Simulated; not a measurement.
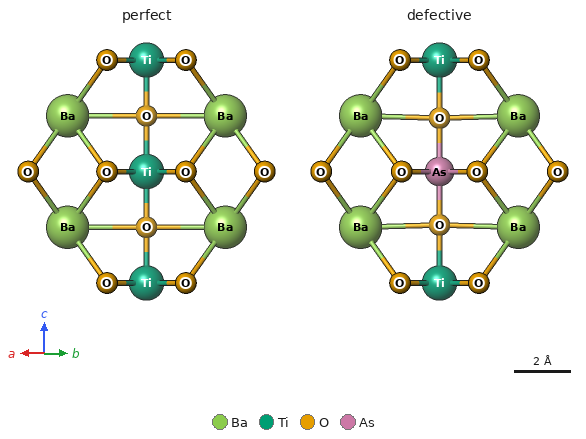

Left: perfect BaTiO3. Right: the same region with one point defect, after relaxing the atoms in a supercell of 20 sites. Style: ball-and-stick. Shown: the atoms within 4.6 Å of one point, in a slice 4.2 Å thick across the line of sight, along [110].

All numbers below come from DFT, PBE, plane-wave PAW, default files, scalar-relativistic. Settings: plane-wave cutoff 420 eV; k-point mesh 3 × 3 × 3; occupations fermi dirac; smearing width 0.01 eV; no spin polarisation. A uniform background neutralises the charged cell. The axes drawn are those of the host's conventional cell.

**Which defect is it?**

A titanium atom is replaced by arsenic.

The charge state of the cell is +1.

**What does the relaxation do around it?**

In the host the Ti atom has 6 O at 2.00 Å; the As atom ends with 6 O at 1.92 Å. Of the host's atoms, an oxygen atom moves furthest from its site, by 0.08 Å. Relaxing the atoms from the host's sites lowers the energy by 0.44 eV.

Limits of the set-up: the periodic images lie only 6.9 Å apart, so the values are limited by the cell's size; the cell is charged, on a uniform background, and energies carry no finite-size correction.

Timing: the run behind this (20 atoms in its input) took 30 s of wall time on one thread of Intel Xeon Platinum 8488C (Sapphire Rapids), with a peak memory of 0.78 GiB. The command was `dft run input.yaml --threads 1 --pin off --max-ram 3072MiB --backend cpu --events-out ev --progress --plain --runs-dir out`. The machine was shared with other jobs. The program was a development build.
